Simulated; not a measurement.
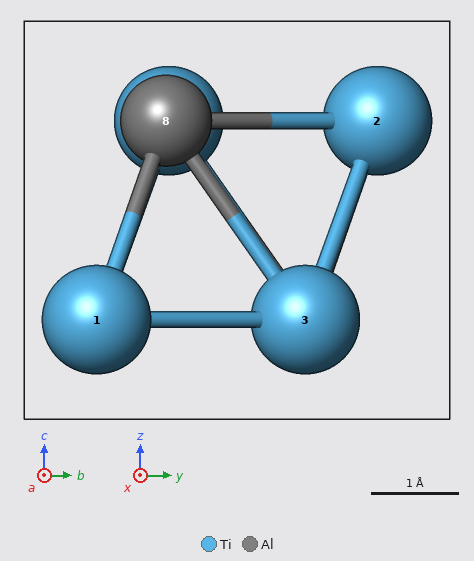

Solid Ti3Al (P6_3/mmc): the cell is strained along z alone, with the atoms kept at their fractional coordinates. x, y and z are the Cartesian axes of the input. The picture shows the reference cell. The picture is a ball-and-stick view of the cell of the calculation, seen along the a axis.

Theory: DFT PBEsol, scalar-relativistic, plane waves, PAW. (plane-wave cutoff 420 eV; k-point mesh 12 × 12 × 10; occupations gaussian; smearing width 0.15 eV; no spin polarisation). Energies (free energies at the smearing named) are counted from the relaxed crystal.

```xyz
8
Lattice="5.6878 0.0000 0.0000 -2.8439 4.9258 0.0000 0.0000 0.0000 4.6077" Properties=species:S:1:pos:R:3 pbc="T T T"
Ti    4.2401    0.8358    1.1519
Ti    1.3962    4.0899    3.4558
Ti    2.8439    3.2541    1.1519
Ti   -1.3962    4.0899    3.4558
Ti    1.4477    0.8358    1.1519
Ti    0.0000    1.6717    3.4558
Al    0.0000    3.2839    1.1519
Al    2.8439    1.6419    3.4558
```

Q: What energies does the calculation give (the strain: −0.0200, −0.0150, −0.0100, −0.0050, 0.0000, 0.0050, 0.0100, 0.0150, 0.0175, 0.0200)?

A:
```
 strain  ΔE (meV/atom)
−0.0200           5.16
−0.0150           2.91
−0.0100           1.30
−0.0050           0.33
 0.0000           0.00
 0.0050           0.28
 0.0100           1.17
 0.0150           2.64
 0.0175           3.59
 0.0200           4.68
```

The lowest computed point lies at the strain 0.00 (0.00 meV/atom). At the ends of the scan the energy is 5.16 meV/atom (−0.02) and 4.68 meV/atom (0.02). The curvature at zero strain, (1/V) d²E/dε², is about 240 GPa; it is C₃₃ with clamped ions. The distortion keeps the space group P6_3/mmc. At the strain −0.02 the cell of the drawing goes c 4.608 → 4.516 Å.

As a plot:

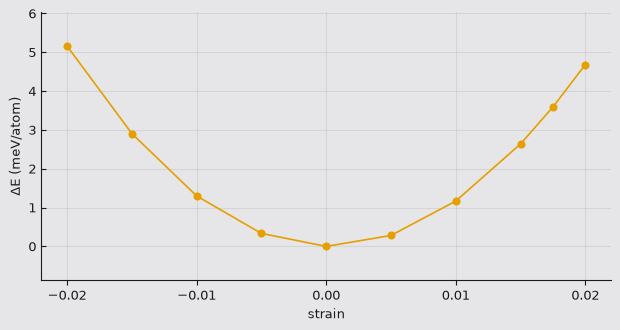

Run times: 10 of the runs behind this (PBEsol single point; inputs of 8 atoms) took 5.7 to 6.6 s of wall time each (median 6 s), on 2 threads of AMD EPYC 9R45 (Zen 5). Launch command: `dft run input.yaml --threads 2 --pin off --max-ram 5120MiB --backend cpu --events-out ev --progress --plain --runs-dir out`. The hosts were shared with other jobs. The program was a development build.
